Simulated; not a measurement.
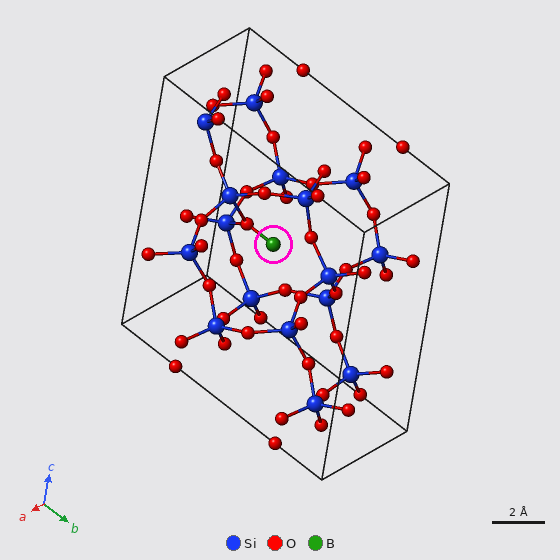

Crystal structure, ball-and-stick style, seen slightly off an axis. The edges of the supercell are marked. The host is SiO2, in a cell of 48 sites, and the cell carries a charge of +2. A ring marks the defect's site.

What imperfection does the supercell contain?

An interstitial boron atom. It is bonded to one O at about 1.3 Å.

Run with DFT PBE, scalar-relativistic, plane waves, PAW and these settings: a cutoff energy of 420 eV, 2×2×2 k-mesh, Gaussian smearing of 0.01 eV, collinear spins.

Does the defective cell carry a moment?

Yes, 1.0 μB in the cell.

The atoms were relaxed in the host's cell with DFT PBE, scalar-relativistic, plane waves, PAW.

The PBE relaxation behind this (49 atoms in its input) took 12 min of wall time on 4 threads of Arm Neoverse V1, with a peak memory of 3.5 GiB. The machine was shared, and the program was a development build.
